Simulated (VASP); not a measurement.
**What a change does: band-structure calculation on AlN**

System: AlN (I-4m2, 2 atoms in the cell).
Method of the first run: DFT, PBE, plane waves, PAW (VASP 6.6.1).

The structure derives from a Materials Project entry. The geometry comes from this level: r2SCAN (a point of a series of strains). 

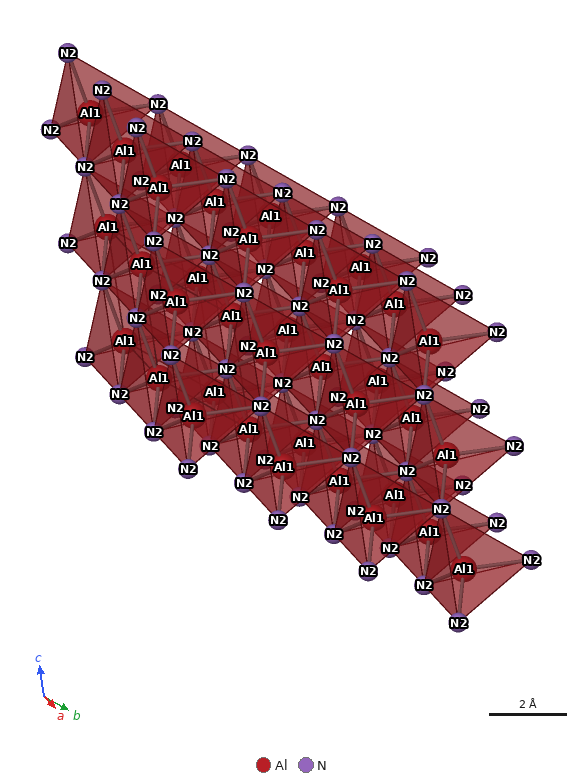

Figure 1. The structure as given in the input (polyhedral view of the reduced cell, repeated 2 × 3 × 2, seen slightly off an axis; polyhedra are completed across the faces of the cell; atoms are numbered from 1 in the order of the input).

## INCAR, the first run
```
ENCUT = 520.000000
SIGMA = 0.020000
EDIFF = 1.00e-07
GGA = PE
PREC = Accurate
IBRION = -1
ISIF = 2
ISMEAR = -1
NBANDS = 11
NELM = 120
NSW = 0
LASPH = .TRUE.
LCHARG = .FALSE.
LWAVE = .FALSE.
LREAL = .FALSE.
```

## KPOINTS, the first run
```
KPOINTS created by Atomic Simulation Environment
0
Gamma
10 10 10
0 0 0
```

## KPOINTS_OPT, the first run
```
special points
8
Reciprocal
0.0000000000 0.0000000000 0.0000000000 1
-0.5000000000 -0.5000000000 0.0000000000 1
-0.3750000000 -0.3750000000 0.2500000000 1
-0.3750000000 0.0000000000 0.3750000000 1
0.0000000000 0.0000000000 0.5000000000 1
-0.5000000000 -0.2500000000 0.2500000000 1
0.0833330000 0.0833330000 0.1666670000 1
0.0000000000 0.5000000000 0.5000000000 1
```

## POSCAR, the first run
```
Al N
 1.0000000000000000
     0.0000000000000000    2.1182377502000000    2.1848764830000000
     2.1182377502000000    0.0000000000000000    2.1848764830000000
     2.1182377502000000    2.1182377502000000    0.0000000000000000
 Al  N
   1   1
Cartesian
  0.0000000000000000  0.0000000000000000  0.0000000000000000
  3.1773566252999998  3.1773566252999998  3.2773147245000001
```

Command:
```bash
mpirun -np 1 vasp_std
```

Hardware: 1 CPU thread, shared host.

## OSZICAR and lines of OUTCAR (the first run)
```
N       E                     dE             d eps       ncg     rms          rms(c)
DAV:   1     0.109677235052E+02    0.10968E+02   -0.39156E+03  2316   0.607E+02
DAV:   2    -0.164051850548E+02   -0.27373E+02   -0.25967E+02  2712   0.140E+02
DAV:   3    -0.172454455647E+02   -0.84026E+00   -0.83932E+00  2770   0.231E+01
DAV:   4    -0.172499581193E+02   -0.45126E-02   -0.45122E-02  2574   0.185E+00
DAV:   5    -0.172500121682E+02   -0.54049E-04   -0.54049E-04  2742   0.193E-01    0.893E+00
DAV:   6    -0.147633958114E+02    0.24866E+01   -0.11672E+01  2643   0.175E+01    0.292E+00
DAV:   7    -0.147530958330E+02    0.10300E-01   -0.20935E-01  2553   0.342E+00    0.214E+00
DAV:   8    -0.147478174839E+02    0.52783E-02   -0.26377E-02  2496   0.153E+00    0.570E-01
DAV:   9    -0.147465267040E+02    0.12908E-02   -0.37084E-03  2706   0.364E-01    0.234E-01
DAV:  10    -0.147465653671E+02   -0.38663E-04   -0.33943E-04  2520   0.121E-01    0.304E-02
DAV:  11    -0.147465793992E+02   -0.14032E-04   -0.12805E-05  2610   0.274E-02    0.139E-02
DAV:  12    -0.147465794670E+02   -0.67776E-07   -0.16130E-07  2676   0.332E-03
   1 F= -.14746579E+02 E0= -.14746579E+02  d E =-.234946E-10
       N       E                     dE             ncg
DAV:   1     0.113366056456E+04   -0.21794E+04      176
DAV:   2     0.918197031003E+03   -0.21546E+03      200
DAV:   3     0.911334087031E+03   -0.68629E+01      221
DAV:   4     0.911287454985E+03   -0.46632E-01      212
DAV:   5     0.911286817615E+03   -0.63737E-03      206
DAV:   6     0.911286806567E+03   -0.11048E-04      218
DAV:   7     0.911286806354E+03   -0.21277E-06      203
DAV:   8     0.911286806350E+03   -0.41625E-08      199
[... from OUTCAR:]
   NELECT =       8.0000    total number of electrons
 E-fermi :   7.0015
  free  energy   TOTEN  =       -14.7465794670 eV
  energy  without entropy=      -14.7465794670  energy(sigma->0) =      -14.74657947
```

For the second run the input was changed thus:
```diff
-SIGMA = 0.020000
+SIGMA = 0.010000
-GGA = PE
+ALGO = Normal
+METAGGA = R2SCAN
-ISMEAR = -1
+ISMEAR = 0
-LCHARG = .FALSE.
+LCHARG = .TRUE.
+LELF = .TRUE.
```

What does this change do to the results?

The total energies belong to different methods, so their difference says nothing on which is more stable or more accurate. The gap on the mesh goes from 3.24 to 3.87 eV. The pressure goes from 18.95 to 14.25 GPa. The functional changes from PBE to R2SCAN. The SCF takes 14 iterations against 12.

## OSZICAR and lines of OUTCAR (the second run)
```
N       E                     dE             d eps       ncg     rms          rms(c)
DAV:   1     0.615749555241E+01    0.61575E+01   -0.40352E+03  2292   0.627E+02
DAV:   2    -0.226077987543E+02   -0.28765E+02   -0.27274E+02  2720   0.146E+02
DAV:   3    -0.235195480823E+02   -0.91175E+00   -0.91054E+00  2779   0.244E+01
DAV:   4    -0.235249714234E+02   -0.54233E-02   -0.54229E-02  2565   0.203E+00
DAV:   5    -0.235250428358E+02   -0.71412E-04   -0.71412E-04  2745   0.220E-01    0.926E+00
DAV:   6    -0.189981968689E+02    0.45268E+01   -0.86146E+00  2617   0.151E+01    0.382E+00
DAV:   7    -0.190992874587E+02   -0.10109E+00   -0.50815E-01  2622   0.486E+00    0.250E+00
DAV:   8    -0.191220585130E+02   -0.22771E-01   -0.44713E-02  2394   0.179E+00    0.699E-01
DAV:   9    -0.191202575859E+02    0.18009E-02   -0.75102E-03  2712   0.531E-01    0.151E-01
DAV:  10    -0.191204577593E+02   -0.20017E-03   -0.41195E-04  2553   0.152E-01    0.371E-02
DAV:  11    -0.191204462048E+02    0.11554E-04   -0.25592E-05  2736   0.314E-02    0.225E-02
DAV:  12    -0.191204330357E+02    0.13169E-04   -0.28304E-06  2484   0.126E-02    0.137E-02
DAV:  13    -0.191204385584E+02   -0.55226E-05   -0.17980E-07  2598   0.283E-03    0.189E-03
DAV:  14    -0.191204385347E+02    0.23688E-07   -0.55321E-09  1452   0.658E-04
   1 F= -.19120439E+02 E0= -.19120439E+02  d E =-.422800-138
       N       E                     dE             ncg
DAV:   1     0.111253691221E+04   -0.22005E+04      176
DAV:   2     0.886629174825E+03   -0.22591E+03      200
DAV:   3     0.879546083008E+03   -0.70831E+01      221
DAV:   4     0.879490158885E+03   -0.55924E-01      209
DAV:   5     0.879489254227E+03   -0.90466E-03      215
DAV:   6     0.879489236083E+03   -0.18144E-04      223
DAV:   7     0.879489235745E+03   -0.33801E-06      209
DAV:   8     0.879489235737E+03   -0.80918E-08      196
[... from OUTCAR:]
   NELECT =       8.0000    total number of electrons
 E-fermi :   6.5124
  free  energy   TOTEN  =       -19.1204385347 eV
  energy  without entropy=      -19.1204385347  energy(sigma->0) =      -19.12043853
```

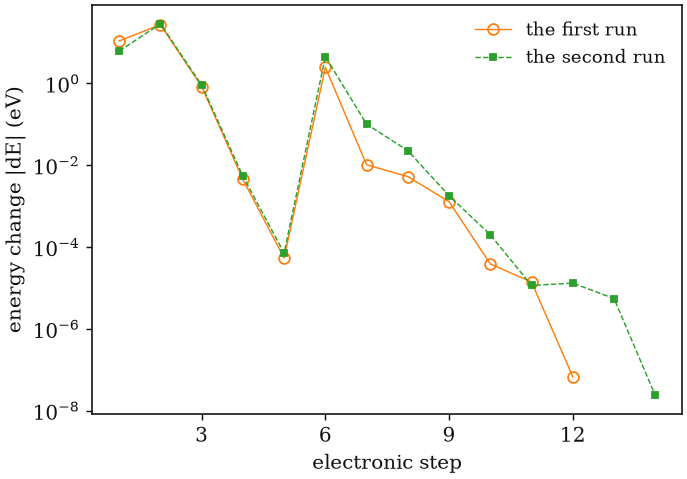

Figure 2. Convergence of the two runs: energy change |dE| against the electronic step. The first run takes 12 steps in all, and the second run takes 14.

## The two runs side by side

| quantity | the first run | the second run |
| --- | --- | --- |
| outcome | converged | converged |
| free energy per atom (eV) | −7.3733 | −9.5602 |
| gap on the mesh (eV) | 3.24 | 3.87 |
| pressure (GPa) | 18.95 | 14.25 |
| largest force (eV/Å) | 0.000 | 0.000 |
| SCF iterations | 12 | 14 |
| irreducible k-points | 102 | 102 |

For the first run: The cell is under a pressure of 19.0 GPa at this level, so it is not at its volume of zero pressure. For the second run: The cell is under a pressure of 14.3 GPa at this level, so it is not at its volume of zero pressure.

Wall time of the runs with 2 atoms in the input: PBE single point, 12 s; r2SCAN single point, 56 s. They ran on one MPI rank of Intel Xeon Platinum 8488C. The times give a sense of scale, and aren't a controlled comparison. The machines were shared, so the times are rough.
